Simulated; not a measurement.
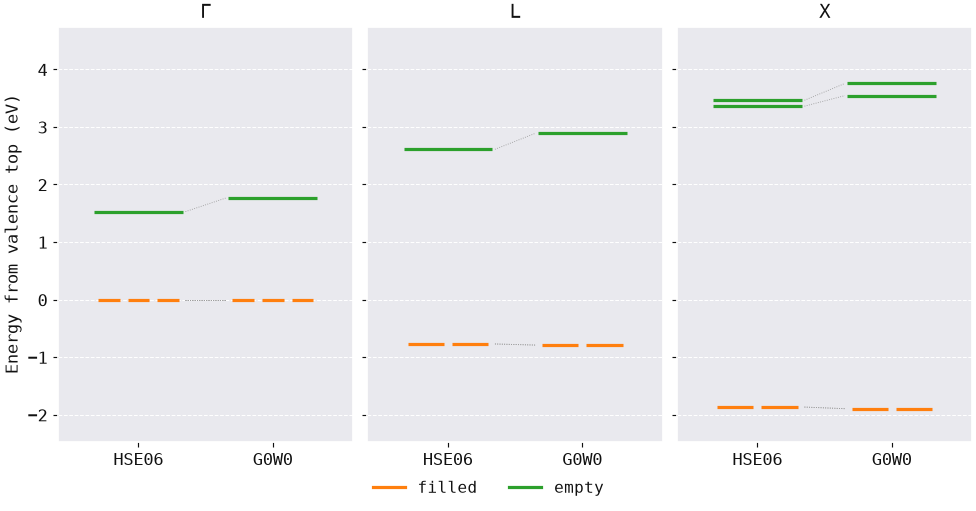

Levels at Γ, L and X in HSE06 and in G0W0, each set counted from its own valence top. Degenerate partners of corrected states are drawn at the same energy.

System: zincblende CdTe, space group F-43m, 2 atoms in the primitive cell, relaxed with r2SCAN; cubic a = 6.560 Å. Starting point: HSE06, built-in PAW set, no spin polarisation, no spin-orbit coupling, 4×4×4 k mesh, 420 eV cutoff, fixed occupations. Many-body step: G0W0 with empty bands 522, screening cutoff 220 eV and frequency treatment contour deformation.

What does G0W0 do to the gap?

Over the k points that were corrected, the smallest gap goes from 1.53 eV in HSE06 (direct at Γ) to 1.76 eV in G0W0 (direct at Γ), a change of +0.23 eV (+15 %).

Is the correction a rigid shift of the empty levels?

Counted from the valence top, the lowest empty level moves by +0.23 eV at Γ, +0.28 eV at L and +0.18 eV at X; over the 5 points that were corrected the shifts run from +0.18 to +0.31 eV: a spread of 0.13 eV on a mean of 0.25 eV, so one scissor shift describes this level only roughly. Only two empty levels a point were corrected, so a higher one could drop under them.

What are the quasiparticle weights at the band edges?

The quasiparticle weight (renormalisation factor) lies between 0.76 and 0.80 for the top filled and first empty levels.

| k point | HSE06 direct gap (eV) | G0W0 direct gap (eV) |
| --- | --- | --- |
| Γ | 1.53 | 1.76 |
| L | 3.38 | 3.68 |
| X | 5.23 | 5.44 |

The filled d shell of Cd makes GW gaps converge slowly, so they lie under their value at the basis limit. Spin-orbit coupling is left out, which matters for Te. The k mesh is thin for GW. The PAW data sets were made with another functional. Bands, cutoffs and mesh are finite, so these values aren't at the basis limit.

Time and hardware: the run behind this (2 atoms in its input) took 20 s of wall time on one NVIDIA H100 GPU, with 4 threads of AMD EPYC 7R13 (Zen 3). The host was shared, so the time is rough. The program was a development build.
